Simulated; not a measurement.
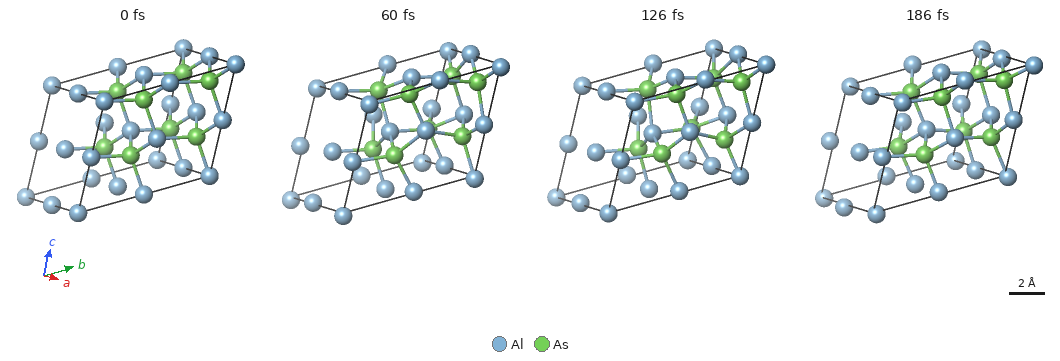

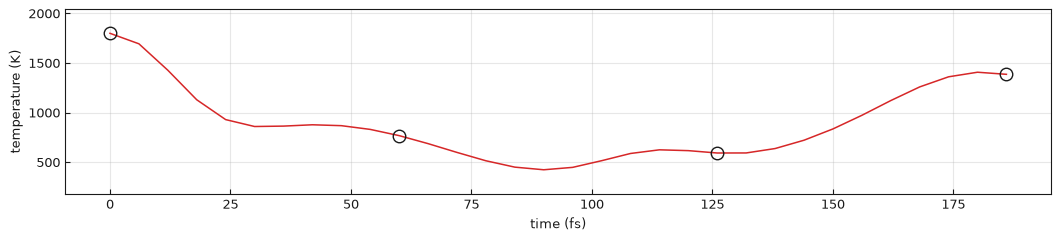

Molecular dynamics of a 16-atom cell of AlAs (set up in F-43m), 186 fs long. Frames and the history of the run. The picture is a ball-and-stick view of the reduced simulation cell, seen slightly off an axis. Bonds to atoms that aren't drawn are left out. Lengths and directions refer to the drawn axes.

These are results of an electronic-structure code, DFT PBE, scalar-relativistic, plane waves, PAW, not measurements. Run with plane-wave cutoff 420 eV; k-point mesh 2 × 2 × 2; Fermi-Dirac smearing 0.155 eV; volume 1.06 times that of the reference cell; constant energy (NVE); velocities drawn for 1800 K; time step 6 fs.

### What do the frames and curves show?

The mean temperature in the second half is 856 K (standard deviation 331 K). The first frame carries almost no forces, so kinetic energy first flows into potential energy: the temperature drops from 1800 to 860 K within 30 fs, and without a thermostat its mean stays below the start. The potential energy still changes at the end, so equilibrium isn't shown. The potential energy in the second half lies on average 116 meV per atom above the first frame. The mean pressure there is −1.5 GPa. Root-mean-square distances from the starting positions over the second half, with the common drift of all atoms taken out: Al 0.33 Å, As 0.32 Å. The run lasts only 186 fs, too short to tell vibration from diffusion. The total energy stays between 0 and 2.8 meV per atom of its start. A straight-line fit has a slope that amounts to +0.1 meV per atom over 186 fs (under 0.1 % of the mean kinetic energy), and the ripple about it is 1.2 % of the kinetic energy's fluctuation. With a drift under 2 % and a ripple under 7 %, the integration is accurate. The time step of 6 fs is long for the fastest vibrations here (lightest element aluminium).

The run took about 7 core-minutes on a shared host.
